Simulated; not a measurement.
# Pd: one change and its effect

System: Pd (P6₃/mmc, 2 atoms in the cell).
Method of the first run: Kohn-Sham DFT of a periodic cell, revPBE with D3(BJ), built-in PAW, no spin polarisation.

The structure derives from a Materials Project entry. Text and figures count atoms from 1; the logs count them from 0 in places.

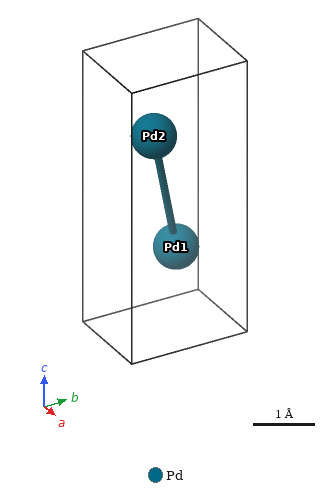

**Figure 1.** The starting structure (ball-and-stick view of the cell of the calculation, seen slightly off an axis; atoms are numbered from 1 in the order of the input). An atom can appear more than once, as a periodic image.

The input, the first run:
```yaml
crystal:
  lattice:
    - [2.7836650458, 0.0, 0.0]
    - [-1.3918325229, 2.4107246453, 0.0]
    - [0.0, 0.0, 4.628893]
  atoms:
    - { symbol: Pd, position: [0.3333333333, 0.6666666667, 0.25] }
    - { symbol: Pd, position: [0.6666666667, 0.3333333333, 0.75] }
hamiltonian:
  xc: revpbe
  pseudopotentials: { kind: paw }
  dispersion: d3bj
kpoints:
  mp_grid: { grid: [11, 11, 6] }
scf:
  occupations: { method: fermi_dirac, width: 0.05 }
output:
  forces: true
  stress: true
  eigenvalues: true
relax:
  f_tol: 0.01
  max_steps: 40
  cell: { stress_tol: 0.05 }
```

Launched with:
```bash
dft run input.yaml --threads 2 --pin off --max-ram 5632MiB --backend cpu --events-out ev --progress --plain --runs-dir out
```

Hardware: 2 threads of Arm Neoverse V1, 24 GiB of memory available, shared host.

Output, shortened to warnings, some set-up lines, iterations and results (the first run):
```
Basis set: ecut = 420 eV, 591 PW (Γ), exchange–correlation on 40×40×64 points (8 copies of the dense FFT grid, shifted against one another)
Symmetry: 24 space group operations
k-points: 64 of 726
Initial density: superposition of atomic densities (neutral atoms: chi_scale 0, normalization atom), corrected by the library's trained network
[...]
SCF iter   1: F=—  HF=-13959.051487 eV  |F-HF|=—  |Δ(HF+E_count)|=         —  Δρ=7.87e-3  dr2=1.23e-2  ethr=1.77e-3  ⟨swp⟩=5.5  Hψ=6369  notcnv=0
SCF iter   2: F=—  HF=-13959.049912 eV  |F-HF|=—  |Δ(HF+E_count)|=   1.58e-3  Δρ=3.27e-3  dr2=2.06e-3  ethr=3.42e-5  ⟨swp⟩=1.2  Hψ=2015  notcnv=0
SCF iter   3: F=—  HF=-13959.049945 eV  |F-HF|=—  |Δ(HF+E_count)|=   3.37e-5  Δρ=6.76e-4  dr2=7.70e-5  ethr=5.72e-6  ⟨swp⟩=2.4  Hψ=1952  notcnv=0
SCF iter   4: F=—  HF=-13959.049996 eV  |F-HF|=—  |Δ(HF+E_count)|=   5.06e-5  Δρ=1.08e-4  dr2=1.15e-6  ethr=2.14e-7  ⟨swp⟩=2.0  Hψ=1918  notcnv=0
SCF iter   5: F=—  HF=-13959.049996 eV  |F-HF|=—  |Δ(HF+E_count)|=   5.80e-7  Δρ=2.57e-5  dr2=1.10e-7  ethr=3.21e-9  ⟨swp⟩=2.2  Hψ=2193  notcnv=0
[... 56 lines ...]
SCF iter   4: F=-13959.126986 eV  HF=-13959.126986 eV  |F-HF|=0.00e0  |Δ(HF+E_count)|=    0.00e0  Δρ=2.46e-8  dr2=9.64e-14  ethr=1.00e-12  ⟨swp⟩=1.0  Hψ=1408  notcnv=0
SCF iter   5: F=-13959.126986 eV  HF=-13959.126986 eV  |F-HF|=5.46e-12  |Δ(HF+E_count)|=  7.28e-12  Δρ=1.09e-8  dr2=1.19e-14  ethr=1.00e-12  ⟨swp⟩=1.0  Hψ=1408  notcnv=0
SCF iter   6: F=-13959.126986 eV  HF=-13959.126986 eV  |F-HF|=0.00e0  |Δ(HF+E_count)|=  3.64e-12  Δρ=2.62e-9  dr2=8.60e-16  ethr=1.00e-12  ⟨swp⟩=2.0  Hψ=3714  notcnv=0
SCF 8 converged in 6 iterations: F = -13959.126986 eV  dr2 = 8.60e-16
relax step   8: F+E_penalty+E_count = -13959.12698589 eV  Δ(F+E_penalty+E_count) = -2.169e-6 eV  max|allowed force component| = 3.701e-17 eV/Å  Δτ_max = 0.0000 Å  P = +0.000 …
basis re-selected at this cell: Δ(F+E_penalty+E_count) = -2.169e-6 eV, ΔP = +0.000 GPa vs the last step (what re-selecting the basis moved, of the pressure what is left beyond the Pulay correction that the steps carried, after the strain that the cell walked since its last selection, with what the …
SCF converged after 6 iterations
Free energy (F): -13959.126986 eV
Harris-Foulkes:  -13959.126986 eV  (|F-HF|=0.00e0)
Internal energy: -13959.083239 eV  (E = F + TS)
E sigma→0 (E₀):  -13959.105112 eV
Entropy (-TS):   -0.043747 eV (-21.874 meV/atom)
Fermi energy:    20.341656 eV
--- Per-component energies (eV) ---
  E_band       = -255.953012
  E_kinetic    = 1029.412639
  E_local      = -3453.659690  (includes V_loc(G=0)·N_el)
  E_nonlocal   = 433.115696
  E_hartree    = 1408.878608
  E_xc         = -338.485005
  E_vxc        = -424.362825  (∫ρ·V_xc dr)
  E_paw        = -7511.435575  (= ΣΔE_a)
  E_vpaw       = -658.216500  (= ΣTr[D̂ρ^β])
  E_aug_tail   = 0.000453  (compensation charges beyond the density's cutoff)
  E_ewald      = -5524.159409
  E_disp       = -2.594631  (pairwise vdW)
  E_core_change = -0.156323  (= ΣΔE_core)
  E_smearing   = -0.043747  (= −TS)
  E_closure    = 0.000000  (closes the sum)
  Σ components = -13959.126986   (vs F -13959.126986, Δ=0.00e0)
--- Forces (eV/Å), atoms counted from 1 ---
  atom   1  Pd     0.00000000     0.00000000     0.00000000
  atom   2  Pd     0.00000000    -0.00000000     0.00000000
  max |Σ_I F_I| component: 1.85e-17 eV/Å
--- Stress (GPa, compression-positive) ---
        0.000310      -0.000000       0.000000
       -0.000000       0.000310       0.000000
        0.000000       0.000000       0.000441
  P = ⅓ Tr σ = 0.0004 GPa (0.004 kbar)
--- Relaxed structure (6 steps of the walk, 5 accepted, 2 SCFs on fresh bases) ---
  F+E_penalty+E_count = -13959.12698589 eV   max|allowed force component| = 3.701e-17 eV/Å   (the final SCF, on the basis selected at the relaxed cell)
  cell:  # Å, volume = 29.0219 Å³
    - [2.7196655039692135, 0.0, 0.0]
    - [-1.3598327519846067, 2.355299416233547, 0.0]
    - [0.0, 0.0, 4.530694328823181]
  atoms:
    - { symbol: Pd, position: [0.3333333333333333, 0.6666666666666666, 0.25] }
    - { symbol: Pd, position: [0.6666666666666666, 0.3333333333333333, 0.75] }
```

The second run used a changed input.

The two runs side by side:

```csv
quantity,the first run,the second run
outcome,converged,converged
free energy per atom (eV),−6979.5635,−6989.0081
"energy per atom, smearing taken to zero (eV)",−6979.5526,−6988.9969
gap on the mesh (eV),0.00,0.00
pressure (GPa),0.00,0.02
volume per atom (Å³),14.51,14.88
largest force (eV/Å),0.000,0.000
SCF iterations,50,43
irreducible k-points,64,64
wall time (shared host),9.3 s,8.2 s
```

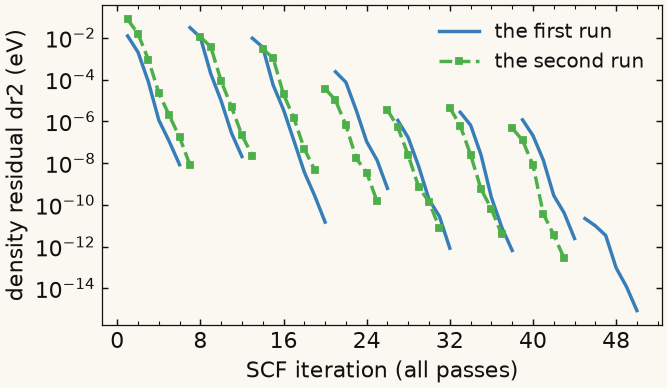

**Figure 2.** Convergence of the two runs: density residual dr2 against the SCF iteration. A break in a curve parts two SCF passes. The first run takes 50 iterations in all, and the second run takes 43.

What was changed in the input?

The change (lines with − go, lines with + come):
```diff
-  xc: revpbe
+  xc: blyp
```

The total energies belong to different methods, so their difference says nothing on which is more stable or more accurate. The volume per atom goes from 14.51 to 14.88 Å³. The functional changes from revPBE to BLYP. The SCF takes 43 iterations over all geometry steps against 50.

Output, shortened to warnings, some set-up lines, iterations and results (the second run):
```
Basis set: ecut = 420 eV, 591 PW (Γ), exchange–correlation on 40×40×64 points (8 copies of the dense FFT grid, shifted against one another)
Symmetry: 24 space group operations
k-points: 64 of 726
Initial density: superposition of atomic densities (neutral atoms: chi_scale 0, normalization atom), corrected by the library's trained network
[...]
SCF iter   1: F=—  HF=-13978.002295 eV  |F-HF|=—  |Δ(HF+E_count)|=         —  Δρ=1.58e-2  dr2=7.69e-2  ethr=1.77e-3  ⟨swp⟩=5.7  Hψ=6384  notcnv=0
SCF iter   2: F=—  HF=-13977.988656 eV  |F-HF|=—  |Δ(HF+E_count)|=   1.36e-2  Δρ=7.10e-3  dr2=1.56e-2  ethr=2.13e-4  ⟨swp⟩=2.0  Hψ=2132  notcnv=0
SCF iter   3: F=—  HF=-13977.986305 eV  |F-HF|=—  |Δ(HF+E_count)|=   2.35e-3  Δρ=1.82e-3  dr2=8.90e-4  ethr=4.32e-5  ⟨swp⟩=2.4  Hψ=1994  notcnv=0
SCF iter   4: F=—  HF=-13977.986403 eV  |F-HF|=—  |Δ(HF+E_count)|=   9.75e-5  Δρ=3.47e-4  dr2=2.33e-5  ethr=2.47e-6  ⟨swp⟩=2.4  Hψ=1951  notcnv=0
SCF iter   5: F=—  HF=-13977.986419 eV  |F-HF|=—  |Δ(HF+E_count)|=   1.62e-5  Δρ=9.42e-5  dr2=1.94e-6  ethr=6.48e-8  ⟨swp⟩=2.0  Hψ=1860  notcnv=0
[... 47 lines ...]
SCF iter   4: F=—  HF=-13978.016148 eV  |F-HF|=—  |Δ(HF+E_count)|=   3.55e-9  Δρ=5.36e-7  dr2=3.71e-11  ethr=2.22e-11  ⟨swp⟩=2.0  Hψ=1810  notcnv=0
SCF iter   5: F=-13978.016148 eV  HF=-13978.016148 eV  |F-HF|=3.64e-12  |Δ(HF+E_count)|=  4.37e-11  Δρ=1.17e-7  dr2=3.59e-12  ethr=1.00e-12  ⟨swp⟩=1.0  Hψ=1408  notcnv=0
SCF iter   6: F=-13978.016148 eV  HF=-13978.016148 eV  |F-HF|=1.82e-12  |Δ(HF+E_count)|=  1.82e-12  Δρ=3.30e-8  dr2=2.74e-13  ethr=1.00e-12  ⟨swp⟩=3.5  Hψ=5003  notcnv=0
SCF 7 converged in 6 iterations: F = -13978.016148 eV  dr2 = 2.74e-13
relax step   7: F+E_penalty+E_count = -13978.01614773 eV  Δ(F+E_penalty+E_count) = +5.113e-4 eV  max|allowed force component| = 3.701e-17 eV/Å  Δτ_max = 0.0000 Å  P = +0.017 …
basis re-selected at this cell: Δ(F+E_penalty+E_count) = +5.113e-4 eV, ΔP = +0.017 GPa vs the last step (what re-selecting the basis moved, of the pressure what is left beyond the Pulay correction that the steps carried, after the strain that the cell walked since its last selection, with what the …
SCF converged after 6 iterations
Free energy (F): -13978.016148 eV
Harris-Foulkes:  -13978.016148 eV  (|F-HF|=1.82e-12)
Internal energy: -13977.971510 eV  (E = F + TS)
E sigma→0 (E₀):  -13977.993829 eV
Entropy (-TS):   -0.044638 eV (-22.319 meV/atom)
Fermi energy:    20.069279 eV
--- Per-component energies (eV) ---
  E_band       = -261.202150
  E_kinetic    = 1030.442354
  E_local      = -3529.987430  (includes V_loc(G=0)·N_el)
  E_nonlocal   = 432.012505
  E_hartree    = 1438.907931
  E_xc         = -332.471093
  E_vxc        = -416.520682  (∫ρ·V_xc dr)
  E_paw        = -7536.349639  (= ΣΔE_a)
  E_vpaw       = -654.965206  (= ΣTr[D̂ρ^β])
  E_aug_tail   = 0.000425  (compensation charges beyond the density's cutoff)
  E_ewald      = -5477.666412
  E_disp       = -3.033807  (pairwise vdW)
  E_core_change = 0.173656  (= ΣΔE_core)
  E_smearing   = -0.044638  (= −TS)
  E_closure    = -0.000000  (closes the sum)
  Σ components = -13978.016148   (vs F -13978.016148, Δ=0.00e0)
--- Forces (eV/Å), atoms counted from 1 ---
  atom   1  Pd     0.00000000     0.00000000     0.00000000
  atom   2  Pd     0.00000000    -0.00000000     0.00000000
  max |Σ_I F_I| component: 0.00e0 eV/Å
--- Stress (GPa, compression-positive) ---
        0.015494       0.000000       0.000000
       -0.000000       0.015494       0.000000
        0.000000       0.000000       0.020525
  P = ⅓ Tr σ = 0.0172 GPa (0.172 kbar)
--- Relaxed structure (6 steps of the walk, 6 accepted, 1 SCFs on fresh bases) ---
  F+E_penalty+E_count = -13978.01614773 eV   max|allowed force component| = 3.701e-17 eV/Å   (the final SCF, on the basis selected at the relaxed cell)
  cell:  # Å, volume = 29.7660 Å³
    - [2.740517974362524, -1.776529076918103e-36, 0.0]
    - [-1.370258987181262, 2.3733581853258174, 0.0]
    - [0.0, 0.0, 4.576405097484857]
  atoms:
    - { symbol: Pd, position: [0.33333333333333326, 0.6666666666666665, 0.24999999999999997] }
    - { symbol: Pd, position: [0.6666666666666666, 0.33333333333333326, 0.7499999999999999] }
```

For both runs: Points of doubt noted for this run: forces on files of another functional.
